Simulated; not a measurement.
**Geometry relaxation of TiO2**

TiO2 (I4₁/amd, 6 atoms in the cell), computed with DFT PBE, scalar-relativistic, plane waves, PAW, no spin polarisation.

The structure derives from an entry of the Crystallography Open Database. It belongs to a series of runs on one base structure; here: volume × 1.06, shape and atoms relaxed. Figures and captions count atoms from 1; the log counts them from 0 in places.

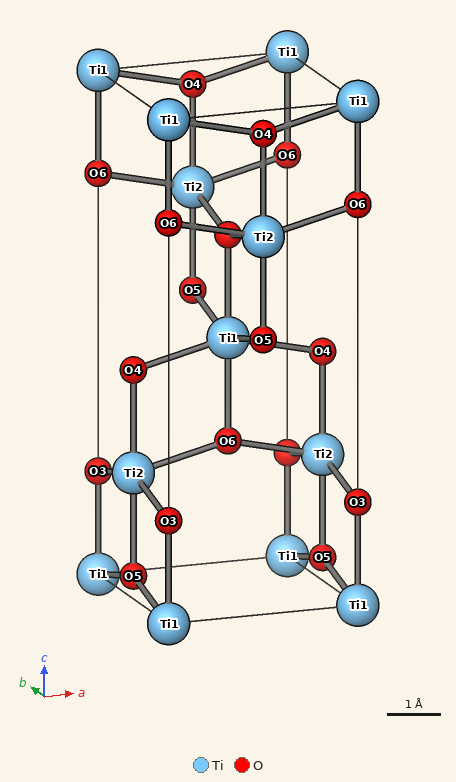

Figure 1. The starting structure (ball-and-stick view of the cell 2 times as large as that of the calculation, set on its symmetry axes, seen slightly off an axis; atoms are numbered from 1 in the order of the input). An atom can appear more than once, as a periodic image.

Key numbers

- outcome: converged
- space group (tolerance 0.01 Å): I4₁/amd (141)
- electrons treated: 48
- free energy: −7277.3744 eV
- Fermi energy: 7.262 eV
- gap on the k-point mesh: 2.12 eV
- pressure: −9.25 GPa
- final volume: 74.18 Å³
- largest force (length of the vector) at the end: 0.004 eV/Å
- final cell: a = 5.704 Å, b = 5.704 Å, c = 5.704 Å, α = 140.59°, β = 140.59°, γ = 56.96°
- hardware: 2 threads of Intel Xeon @ 2.50GHz (Skylake/Cascade Lake), 32 GiB of memory available, shared host
- wall time: 32 s (CPU time 61 s)
- peak memory: 0.55 GiB

Remarks

The cell is under a tension of 9.3 GPa at this level, so it is not at its volume of zero pressure.

Input
```yaml
crystal:
  lattice:
    - [-1.9285498357, 1.9285498357, 4.9863212897]
    - [1.9285498357, -1.9285498357, 4.9863212897]
    - [1.9285498357, 1.9285498357, -4.9863212897]
  atoms:
    - { symbol: Ti, position: [0.0, 0.0, 0.0] }
    - { symbol: Ti, position: [0.75, 0.25, 0.5] }
    - { symbol: O, position: [0.204425041, 0.204425041, 0.0] }
    - { symbol: O, position: [0.954425041, 0.454425041, 0.5] }
    - { symbol: O, position: [0.545574959, 0.045574959, 0.5] }
    - { symbol: O, position: [0.795574959, 0.795574959, 0.0] }
basis:
  ecutwfc: 420
kpoints:
  mp_grid: { grid: [10, 10, 10] }
hamiltonian:
  xc: pbe
scf:
  occupations: { method: gaussian, width: 0.02 }
output:
  forces: true
  stress: true
  eigenvalues: true
relax:
  adjacent_minimum: "off"
  f_tol: 0.01
  max_steps: 30
  cell: { stress_tol: 0.1, fix: [volume] }
```

Command:
```bash
dft run input.yaml --threads 2 --pin off --max-ram 5120MiB --backend cpu --events-out ev --progress --plain --runs-dir out
```

Output
```
basis.fft_grid_basis auto: the FFT boxes are laid along the combinations [[1, 0, 1], [0, 1, 1], [0, 0, 1]] of the cell's own vectors, 3.857, 3.857 and 5.683 Å long. The dense box has 27×27×40 points. Along the cell's own vectors, as sized, it would have 40×40×40, 2.19 times as many. Of the 16 symmetry operations that the crystal satisfies within crystal.symmetry.tolerance (time reversal apart; of a slab, those that keep its plane) the dense box along the cell's own vectors carries 16, and the one as laid loses 14 of those. basis.fft_grid_basis: typed keeps the cell's own vectors: state it where this run's energies or levels are differenced outside the engine with another run's, or held beside a run that keeps those vectors.
Engine: dft, x86_64-unknown-linux-gnu
Pseudopotentials: kind: paw
Pseudopotential: Ti, paw, valence charge 12, recommended cutoff 420 eV (normal), Ti.paw
Pseudopotential: O, paw, valence charge 6, recommended cutoff 420 eV (normal), O.paw
Functional definition: PBE
  parameter kappa = 0.804
  parameter beta = 0.06672455060314922
  exchange = pbe_x(kappa = kappa, mu = beta*pi^2/3)
  correlation = pbe_c(beta = beta)
Crystal: 6 atoms, lattice volume = 74.183 Å³
Basis set: ecut = 420 eV, 1477 PW (Γ), FFT grids on a1+a3, a2+a3, a3, exchange–correlation on 54×54×80 points (8 copies of the dense FFT grid, shifted against one another)
Bands: 30, of which v1, the nominal top of the filled ones, is band 24 counted from 1 (23 counted from 0)
Symmetry: 16 space group operations
Space group: I41/amd (ITA 141), of the structure as read, at distance tolerance 4.2e-5 Å
k-points: 102 of 1000
Non-local potential: Ti, projectors of the file, l = 0: 3, l = 1: 2, l = 2: 3, l = 3: 1
Non-local potential: O, projectors of the file, l = 0: 2, l = 1: 2, l = 2: 1
PAW form: soft (Blöchl's): semilocal exchange-correlation on the pseudo side does not see the compensation charge
PAW one-centre angular grid: Ti, 590 points (default); XC on 64 Gauss nodes
PAW one-centre angular grid: O, 110 points (default); XC on 64 Gauss nodes
Initial density: superposition of atomic densities (neutral atoms: chi_scale 0, normalization atom), corrected by the library's trained network
Initial wavefunctions: pseudopotential atomic-orbital guess
Functional: x = pbe(κ = 0.804, μ = 0.2195149727645171), c = pbe(β = 0.06672455060314922)
SCF iter   1: F=—  HF=-7277.367988 eV  |F-HF|=—  |Δ(HF+E_count)|=         —  Δρ=3.04e-3  dr2=1.92e-3  ethr=1.77e-3  ⟨swp⟩=5.2  Hψ=12532  notcnv=0
preconditioner: auto → Resta (q_TF=auto, 2.537 Å⁻¹)  ε∞=8.1  [insulator: Δε(μ)=2.050 eV  Ē_g=9.137 eV  σ=0.020 eV  W_gap=1.00  n_scr=24 (ndim 8)  ℏωp=24.4 eV  f_vac=0.119  D(μ)=0.00/eV (n_scr^D=0)  ε∞_Penn≈8.1]
SCF iter   2: F=—  HF=-7277.369508 eV  |F-HF|=—  |Δ(HF+E_count)|=   1.52e-3  Δρ=1.62e-3  dr2=6.09e-4  ethr=4.01e-6  ⟨swp⟩=2.4  Hψ=5611  notcnv=0  defer=129
SCF iter   3: F=—  HF=-7277.370387 eV  |F-HF|=—  |Δ(HF+E_count)|=   8.79e-4  Δρ=9.87e-4  dr2=6.70e-4  ethr=1.27e-6  ⟨swp⟩=2.0  Hψ=4954  notcnv=0  defer=129
SCF iter   4: F=—  HF=-7277.370359 eV  |F-HF|=—  |Δ(HF+E_count)|=   2.79e-5  Δρ=1.60e-4  dr2=1.47e-5  ethr=1.27e-6  ⟨swp⟩=2.0  Hψ=3937  notcnv=0  defer=129
SCF iter   5: F=—  HF=-7277.370191 eV  |F-HF|=—  |Δ(HF+E_count)|=   1.68e-4  Δρ=5.60e-5  dr2=1.84e-6  ethr=3.05e-8  ⟨swp⟩=2.4  Hψ=5011  notcnv=0  defer=129
SCF iter   6: F=—  HF=-7277.370193 eV  |F-HF|=—  |Δ(HF+E_count)|=   1.96e-6  Δρ=1.77e-5  dr2=1.45e-7  ethr=3.83e-9  ⟨swp⟩=2.0  Hψ=4259  notcnv=0  defer=129
SCF iter   7: F=-7277.370193 eV  HF=-7277.370193 eV  |F-HF|=1.05e-8  |Δ(HF+E_count)|=   3.60e-7  Δρ=3.86e-6  dr2=5.54e-9  ethr=2.08e-10  ⟨swp⟩=7.4  Hψ=11632  notcnv=0
SCF 1 converged in 7 iterations: F = -7277.370193 eV  dr2 = 5.54e-9
  greatest PAW one-centre occupation: 0.999 electrons in one spin orbital (limit 2), on the Ti atom at site 1 (counted from 0), in its partial waves of l = 0
relax step   1: F+E_penalty+E_count = -7277.37019340 eV  Δ(F+E_penalty+E_count) = +0.000e0 eV  max|allowed force component| = 1.360e-1 eV/Å  Δτ_max = 0.0000 Å  P = -9.837 GPa  Ω = 74.183 Å³  fix = [volume]  reactions: volume -9.837 GPa  (7 SCF iters, dr2 threshold 1.00e-7 eV, accepted)
Initial density: handed on by an earlier stage of this run
Initial wavefunctions: those handed on with the density
iter 1 solved again at ethr=1.03e-6 eV; its pass at ethr=3.10e-3 eV (dr2=4.94e-4 eV) is discarded
SCF iter   1: F=—  HF=-7277.373812 eV  |F-HF|=—  |Δ(HF+E_count)|=         —  Δρ=8.67e-4  dr2=3.67e-4  ethr=1.03e-6  ⟨swp⟩=2.1  Hψ=16884  notcnv=0
preconditioner: auto → Resta (q_TF=auto, 2.537 Å⁻¹)  ε∞=8.1  [insulator: Δε(μ)=2.101 eV  Ē_g=9.159 eV  σ=0.020 eV  W_gap=1.00  n_scr=24 (ndim 8)  ℏωp=24.4 eV  f_vac=0.121  D(μ)=0.00/eV (n_scr^D=0)  ε∞_Penn≈8.1]
SCF iter   2: F=—  HF=-7277.373610 eV  |F-HF|=—  |Δ(HF+E_count)|=   2.01e-4  Δρ=4.82e-4  dr2=1.46e-4  ethr=7.65e-7  ⟨swp⟩=2.5  Hψ=4792  notcnv=0
SCF iter   3: F=—  HF=-7277.373630 eV  |F-HF|=—  |Δ(HF+E_count)|=   1.99e-5  Δρ=4.69e-4  dr2=1.57e-4  ethr=3.05e-7  ⟨swp⟩=2.7  Hψ=5812  notcnv=0
SCF iter   4: F=—  HF=-7277.373604 eV  |F-HF|=—  |Δ(HF+E_count)|=   2.58e-5  Δρ=6.61e-5  dr2=2.97e-6  ethr=3.05e-7  ⟨swp⟩=2.0  Hψ=4212  notcnv=0
SCF iter   5: F=-7277.373606 eV  HF=-7277.373605 eV  |F-HF|=3.48e-7  |Δ(HF+E_count)|=   1.01e-6  Δρ=2.05e-5  dr2=3.04e-7  ethr=1.25e-9  ⟨swp⟩=5.5  Hψ=12259  notcnv=0
SCF 2 converged in 5 iterations: F = -7277.373606 eV  dr2 = 3.04e-7
relax step   2: F+E_penalty+E_count = -7277.37360582 eV  Δ(F+E_penalty+E_count) = -3.412e-3 eV  max|allowed force component| = 5.071e-2 eV/Å  Δτ_max = 0.0100 Å  P = -9.479 GPa  Ω = 74.183 Å³  energy of the carried Pulay correction = -4.939e-17 eV  fix = [volume]  reactions: volume -9.479 GPa  (5 SCF iters, dr2 threshold 6.00e-7 eV, accepted)
iter 1 solved again at ethr=4.21e-7 eV; its pass at ethr=3.10e-3 eV (dr2=2.02e-4 eV) is discarded
SCF iter   1: F=—  HF=-7277.374366 eV  |F-HF|=—  |Δ(HF+E_count)|=         —  Δρ=5.43e-4  dr2=1.49e-4  ethr=4.21e-7  ⟨swp⟩=2.2  Hψ=16874  notcnv=0
preconditioner: auto → Resta (q_TF=auto, 2.537 Å⁻¹)  ε∞=8.1  [insulator: Δε(μ)=2.123 eV  Ē_g=9.171 eV  σ=0.020 eV  W_gap=1.00  n_scr=24 (ndim 8)  ℏωp=24.4 eV  f_vac=0.121  D(μ)=0.00/eV (n_scr^D=0)  ε∞_Penn≈8.1]
SCF iter   2: F=—  HF=-7277.374192 eV  |F-HF|=—  |Δ(HF+E_count)|=   1.73e-4  Δρ=3.04e-4  dr2=5.98e-5  ethr=3.11e-7  ⟨swp⟩=2.2  Hψ=4674  notcnv=0
SCF iter   3: F=—  HF=-7277.374200 eV  |F-HF|=—  |Δ(HF+E_count)|=   7.37e-6  Δρ=2.75e-4  dr2=5.45e-5  ethr=1.25e-7  ⟨swp⟩=2.4  Hψ=5128  notcnv=0
SCF iter   4: F=—  HF=-7277.374191 eV  |F-HF|=—  |Δ(HF+E_count)|=   8.76e-6  Δρ=4.43e-5  dr2=1.39e-6  ethr=1.14e-7  ⟨swp⟩=2.0  Hψ=4171  notcnv=0
SCF iter   5: F=-7277.374192 eV  HF=-7277.374192 eV  |F-HF|=1.88e-7  |Δ(HF+E_count)|=   5.43e-7  Δρ=1.44e-5  dr2=1.51e-7  ethr=3.35e-10  ⟨swp⟩=3.0  Hψ=11796  notcnv=0
SCF 3 converged in 5 iterations: F = -7277.374192 eV  dr2 = 1.51e-7
relax step   3: F+E_penalty+E_count = -7277.37419182 eV  Δ(F+E_penalty+E_count) = -5.860e-4 eV  max|allowed force component| = 3.711e-3 eV/Å  Δτ_max = 0.0063 Å  P = -9.254 GPa  Ω = 74.183 Å³  fix = [volume]  reactions: volume -9.254 GPa  (5 SCF iters, dr2 threshold 1.61e-7 eV, accepted)
Initial wavefunctions: pseudopotential atomic-orbital guess (no wavefunctions were taken with the density)
iter 1 solved again at ethr=6.63e-9 eV; its pass at ethr=3.10e-3 eV (dr2=3.18e-6 eV) is discarded
SCF iter   1: F=—  HF=-7277.374476 eV  |F-HF|=—  |Δ(HF+E_count)|=         —  Δρ=6.98e-5  dr2=3.86e-7  ethr=6.63e-9  ⟨swp⟩=3.3  Hψ=21866  notcnv=0
preconditioner: auto → Resta (q_TF=auto, 2.537 Å⁻¹)  ε∞=8.1  [insulator: Δε(μ)=2.122 eV  Ē_g=9.172 eV  σ=0.020 eV  W_gap=1.00  n_scr=24 (ndim 8)  ℏωp=24.4 eV  f_vac=0.122  D(μ)=0.00/eV (n_scr^D=0)  ε∞_Penn≈8.1]
SCF iter   2: F=—  HF=-7277.374349 eV  |F-HF|=—  |Δ(HF+E_count)|=   1.26e-4  Δρ=3.70e-5  dr2=1.62e-7  ethr=8.03e-10  ⟨swp⟩=2.0  Hψ=5500  notcnv=0
SCF iter   3: F=—  HF=-7277.374362 eV  |F-HF|=—  |Δ(HF+E_count)|=   1.22e-5  Δρ=1.62e-5  dr2=1.93e-7  ethr=3.38e-10  ⟨swp⟩=2.0  Hψ=4683  notcnv=0
SCF iter   4: F=—  HF=-7277.374361 eV  |F-HF|=—  |Δ(HF+E_count)|=   1.11e-7  Δρ=4.24e-6  dr2=1.08e-8  ethr=3.38e-10  ⟨swp⟩=2.0  Hψ=4068  notcnv=0
SCF iter   5: F=—  HF=-7277.374362 eV  |F-HF|=—  |Δ(HF+E_count)|=   1.09e-7  Δρ=1.74e-6  dr2=2.46e-9  ethr=2.25e-11  ⟨swp⟩=2.0  Hψ=4360  notcnv=0
SCF iter   6: F=-7277.374362 eV  HF=-7277.374362 eV  |F-HF|=8.37e-11  |Δ(HF+E_count)|=   1.16e-8  Δρ=5.65e-7  dr2=8.68e-11  ethr=1.00e-12  ⟨swp⟩=3.0  Hψ=11136  notcnv=0
SCF 4 converged in 6 iterations: F = -7277.374362 eV  dr2 = 8.68e-11
relax step   4: F+E_penalty+E_count = -7277.37436153 eV  Δ(F+E_penalty+E_count) = -1.697e-4 eV  max|allowed force component| = 3.781e-3 eV/Å  Δτ_max = 0.0000 Å  P = -9.254 GPa  Ω = 74.183 Å³  fix = [volume]  reactions: volume -9.254 GPa  stress off target by 9.37e-2 GPa on what of the cell is left free  SCF on the basis re-selected at this cell (its energy is not comparable with the rows above)  (6 SCF iters)
```

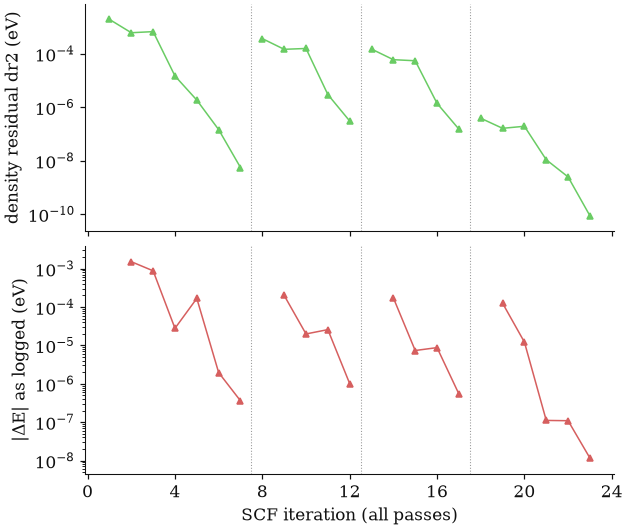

Figure 2. Convergence of the self-consistent field: density residual dr2 and size of the energy change against the SCF iteration. The dotted lines part the SCF passes of the relaxation: geometry steps, rejected trials and re-solves on a re-selected basis. The passes take 7, 5, 5 and 6 iterations.

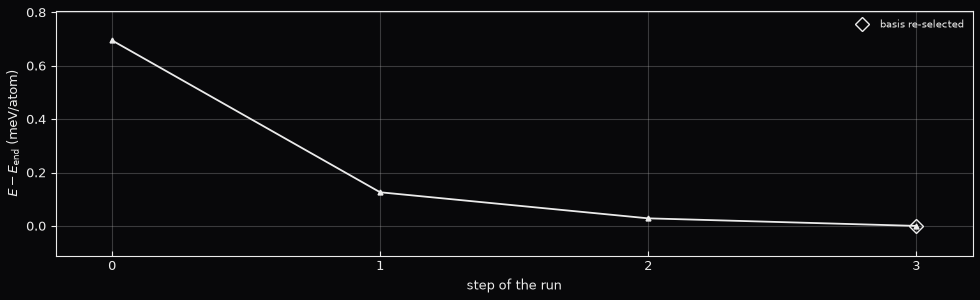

Figure 3. Progress of the relaxation, step by step (the first geometry is step 0 here and step 1 in the log).

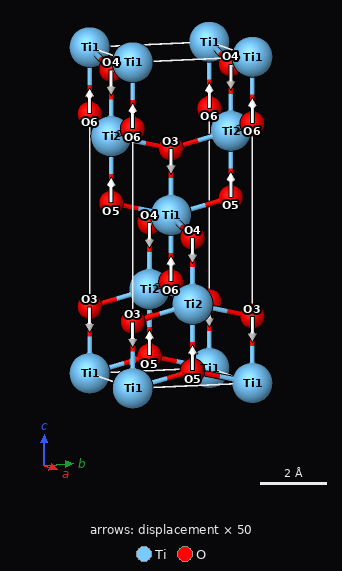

Figure 4. The starting structure with the displacements (without the part carried along by the change of the cell) as white arrows, magnified 50 times (ball-and-stick view of the cell 2 times as large as that of the calculation, set on its symmetry axes, seen slightly off an axis). After 2 geometry steps the energy has fallen by 0.7 meV per atom. Largest force component: 0.14 eV/Å at the start, 0.0038 eV/Å at the end. The pressure goes from −9.84 to −9.25 GPa. The largest moves relative to the cell, 0.016 Å, are those of O3, O4, O5 and O6. Ti stays in place. The drawn cell changes at constant volume: a = b 3.857 → 3.847 Å (−0.3 %), c 9.973 → 10.027 Å (+0.5 %). Distances before and after: Ti1–O3 2.039 → 2.033 Å. The space group stays I4_1/amd (No. 141). A last SCF at the same geometry on a re-selected plane-wave basis shifts the energy by next to nothing (0.0 meV per atom). (Atoms are counted from 1 in the order of the input.)

```
basis re-selected at this cell: Δ(F+E_penalty+E_count) = -1.697e-4 eV, ΔP = -0.000 GPa vs the last step (what re-selecting the basis moved, of the pressure what is left beyond the Pulay correction that the steps carried, after the strain that the cell walked since its last selection, with what the two solves' SCF thresholds leave and, on support functions, any second-order correction that the steps lacked; it is no measure of the basis error at this ecutwfc). This SCF's stress stands 9.37e-2 GPa from its target on what of the cell is left free (relax.cell.stress_tol is 1.00e-1 GPa) and its largest allowed force component is 3.78e-3 eV/Å (relax.f_tol is 1.00e-2 eV/Å): within both
SCF converged after 6 iterations
Free energy (F): -7277.374362 eV
Harris-Foulkes:  -7277.374362 eV  (|F-HF|=8.37e-11)
Internal energy: -7277.374362 eV  (E = F + TS)
E sigma→0 (E₀):  -7277.374362 eV
Fermi energy:    7.261571 eV
--- Per-component energies (eV) ---
  E_band       = -504.738950
  E_kinetic    = 1237.542739
  E_local      = -3720.199646  (includes V_loc(G=0)·N_el)
  E_nonlocal   = 196.097330
  E_hartree    = 1438.205577
  E_xc         = -490.305183
  E_vxc        = -620.655290  (∫ρ·V_xc dr)
  E_paw        = -2720.594275  (= ΣΔE_a)
  E_vpaw       = -473.945351  (= ΣTr[D̂ρ^β])
  E_aug_tail   = 0.010266  (compensation charges beyond the density's cutoff)
  E_ewald      = -3218.131171
  E_smearing   = -0.000000  (= −TS)
  E_closure    = 0.000000  (closes the sum)
  Σ components = -7277.374362   (vs F -7277.374362, Δ=0.00e0)
--- Forces (eV/Å), atoms counted from 1 ---
  atom   1  Ti     0.00000000     0.00000000     0.00000000
  atom   2  Ti     0.00000000     0.00000000     0.00000000
  atom   3  O     -0.00000000    -0.00000000     0.00378056
  atom   4  O     -0.00000000    -0.00000000     0.00378056
  atom   5  O      0.00000000    -0.00000000    -0.00378056
  atom   6  O     -0.00000000    -0.00000000    -0.00378056
  max |Σ_I F_I| component: 1.47e-17 eV/Å
--- Stress (GPa, compression-positive) ---
       -9.300949       0.000000      -0.000000
        0.000000      -9.300949       0.000000
        0.000000       0.000000      -9.160450
  P = ⅓ Tr σ = -9.2541 GPa (-92.541 kbar)
--- Band table (eV; the first three rows and the last of 102) ---
  k-point 0: bands = ["-50.3293", "-50.2922", "-26.6999", "-26.5206", "-26.5206", "-26.4743", "-26.4743", "-26.4185", "-11.1123", "-10.1423", "-10.0762", "-9.6718", "2.4764", "2.5034", "2.5034", "3.0146", "4.3314", "4.3869", "4.3869", "5.4105", "5.4105", "5.4369", "5.9098", "5.9098", "8.3226", "8.8783", "10.1180", "10.1180", "10.1365", "10.1365"]
  k-point 1: bands = ["-50.3281", "-50.2928", "-26.6985", "-26.5334", "-26.5253", "-26.4816", "-26.4751", "-26.4166", "-11.0303", "-10.1088", "-10.0331", "-9.6580", "2.3263", "2.4142", "2.4812", "3.0367", "4.2096", "4.4481", "4.4792", "5.2098", "5.2296", "5.4933", "5.5058", "6.0045", "8.6904", "8.9391", "9.7134", "9.8598", "9.9561", "10.0357"]
  k-point 2: bands = ["-50.3247", "-50.2947", "-26.6946", "-26.5645", "-26.5371", "-26.5008", "-26.4755", "-26.4156", "-10.8034", "-10.0164", "-9.9276", "-9.6251", "2.0044", "2.2271", "2.4892", "3.1465", "3.8364", "4.3077", "4.4868", "4.7039", "4.7633", "5.1059", "5.6692", "6.1134", "8.9660", "9.2344", "9.3714", "9.6747", "9.6858", "10.0890"]
  k-point 101: bands = ["-50.3108", "-50.3108", "-26.5611", "-26.5611", "-26.5358", "-26.5358", "-26.4590", "-26.4590", "-10.6354", "-10.6354", "-9.8848", "-9.8848", "2.5623", "2.5623", "2.7406", "2.7406", "4.3991", "4.3991", "4.9350", "4.9350", "5.0719", "5.0719", "6.1740", "6.1740", "8.5927", "8.5927", "9.7808", "9.7808", "10.4768", "10.4768"]
--- Relaxed structure (3 steps of the walk, 3 accepted, 1 SCFs on fresh bases) ---
  F+E_penalty+E_count = -7277.37436153 eV   max|allowed force component| = 3.781e-3 eV/Å   (the final SCF, on the basis selected at the relaxed cell)
  cell:  # Å, volume = 74.1826 Å³
    - [-1.9232922457142274, 1.9232922457142274, 5.013620173210266]
    - [1.9232922457142274, -1.9232922457142274, 5.013620173210266]
    - [1.9232922457142274, 1.9232922457142274, -5.013620173210266]
  atoms:
    - { symbol: Ti, position: [-5.798274169109196e-20, -5.798274169109227e-20, -2.5651953955262906e-34] }
    - { symbol: Ti, position: [0.75, 0.25000000000000006, 0.5] }
    - { symbol: O, position: [0.20279099822799423, 0.20279099822799423, 1.3121467292452569e-34] }
    - { symbol: O, position: [0.9527909982279943, 0.4527909982279942, 0.49999999999999994] }
    - { symbol: O, position: [0.5472090017720057, 0.0472090017720057, 0.5] }
    - { symbol: O, position: [0.7972090017720057, 0.7972090017720057, 2.310517306335468e-34] }
```

Trajectory as extended XYZ (Å, eV, eV/Å), 4 frames, from step=1 to step=4
```
6
Lattice="-1.9285 1.9285 4.9863 1.9285 -1.9285 4.9863 1.9285 1.9285 -4.9863" Properties=species:S:1:pos:R:3:forces:R:3 step=1 energy=-7277.37019 pressure_GPa=-9.84
Ti    0.0000    0.0000    0.0000    0.0000   0.0000   0.0000
Ti    0.0000    1.9285    2.4932    0.0000   0.0000   0.0000
O     0.0000    0.0000    2.0387    0.0000   0.0000  -0.1360
O     0.0000    1.9285    4.5318    0.0000   0.0000  -0.1360
O     0.0000    1.9285    0.4545    0.0000   0.0000   0.1360
O     0.0000    0.0000    7.9340    0.0000   0.0000   0.1360
6
Lattice="-1.9254 1.9254 5.0026 1.9254 -1.9254 5.0026 1.9254 1.9254 -5.0026" Properties=species:S:1:pos:R:3:forces:R:3 step=2 energy=-7277.37361 pressure_GPa=-9.48
Ti    0.0000    0.0000    0.0000    0.0000   0.0000   0.0000
Ti    0.0000    1.9254    2.5013    0.0000   0.0000   0.0000
O     0.0000    0.0000    2.0353    0.0000   0.0000  -0.0507
O     0.0000    1.9254    4.5366    0.0000   0.0000  -0.0507
O     0.0000    1.9254    0.4660    0.0000   0.0000   0.0507
O     0.0000    0.0000    7.9698    0.0000   0.0000   0.0507
6
Lattice="-1.9233 1.9233 5.0136 1.9233 -1.9233 5.0136 1.9233 1.9233 -5.0136" Properties=species:S:1:pos:R:3:forces:R:3 step=3 energy=-7277.37419 pressure_GPa=-9.25
Ti    0.0000    0.0000    0.0000    0.0000   0.0000   0.0000
Ti    0.0000    1.9233    2.5068    0.0000   0.0000   0.0000
O     0.0000    0.0000    2.0334    0.0000   0.0000   0.0037
O     0.0000    1.9233    4.5402    0.0000   0.0000   0.0037
O     0.0000    1.9233    0.4734    0.0000   0.0000  -0.0037
O     0.0000    0.0000    7.9938    0.0000   0.0000  -0.0037
6
Lattice="-1.9233 1.9233 5.0136 1.9233 -1.9233 5.0136 1.9233 1.9233 -5.0136" Properties=species:S:1:pos:R:3:forces:R:3 step=4 energy=-7277.37436 pressure_GPa=-9.25
Ti    0.0000    0.0000    0.0000    0.0000   0.0000   0.0000
Ti    0.0000    1.9233    2.5068    0.0000   0.0000   0.0000
O     0.0000    0.0000    2.0334    0.0000   0.0000   0.0038
O     0.0000    1.9233    4.5402    0.0000   0.0000   0.0038
O     0.0000    1.9233    0.4734    0.0000   0.0000  -0.0038
O     0.0000    0.0000    7.9938    0.0000   0.0000  -0.0038
```
